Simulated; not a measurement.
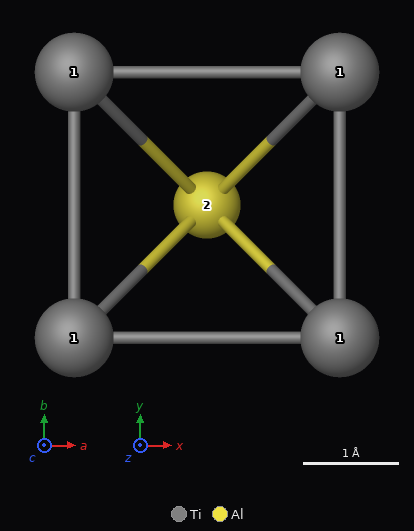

Energy scan for crystalline TiAl (P4/mmm), in which the cell is strained along x alone, with the atoms kept at their fractional coordinates. x, y and z are the Cartesian axes of the input. The picture shows the reference cell. A ball-and-stick model of the cell of the calculation, seen along the c axis.

These are results of DFT PBEsol, scalar-relativistic, plane waves, PAW, not measurements. Set-up: plane-wave cutoff 420 eV; k-point mesh 22 × 22 × 16; occupations gaussian; smearing width 0.15 eV; no spin polarisation. Energies (free energies at the smearing named) are counted from the relaxed crystal.

Input
```yaml
crystal:
  lattice:
    - [2.7951585985, 0.0, 0.0]
    - [0.0, 2.7951585985, 0.0]
    - [0.0, 0.0, 4.0387404752]
  atoms:
    - { symbol: Ti, position: [0.0, 0.0, 0.0] }
    - { symbol: Al, position: [0.5, 0.5, 0.5] }
basis:
  ecutwfc: 420
kpoints:
  mp_grid: { grid: [22, 22, 16] }
hamiltonian:
  xc: pbesol
scf:
  occupations: { method: gaussian, width: 0.15 }
output:
  forces: true
  stress: true
  eigenvalues: true
  write_density: true
  write_potential: true
  elf: true
  volumetric_format: npy
```

Run as
```bash
dft run input.yaml --threads 1 --pin off --max-ram 2560MiB --backend cpu --events-out ev --progress --plain --runs-dir out
```

Give the energy at each point (the strain: −0.040, −0.030, −0.020, 0.000, 0.010, 0.030, 0.040).

```tsv
strain	energy change (meV/atom)
−0.040	17.8
−0.030	9.8
−0.020	4.3
0.000	0.0
0.010	1.0
0.030	8.3
0.040	14.5
```

The lowest computed point lies at the strain 0.00 (0.0 meV/atom). The end points stand at 17.8 meV/atom (−0.04) and 14.5 meV/atom (0.04). The curvature at zero strain, (1/V) d²E/dε², is about 200 GPa; it is C₁₁ with clamped ions. The distortion takes the space group from P4/mmm to Pmmm. At the strain −0.04 the cell of the drawing goes a 2.795 → 2.683 Å.

The computed profile:

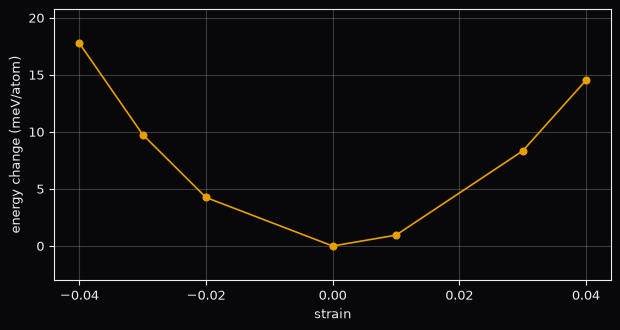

Run times: 7 of the runs behind this (PBEsol single point; inputs of 2 atoms) took 17 to 31 s of wall time each (median 26 s), on one thread of Intel Xeon Platinum 8375C (Ice Lake). The hosts were shared, so the times are rough. The program was a development build.
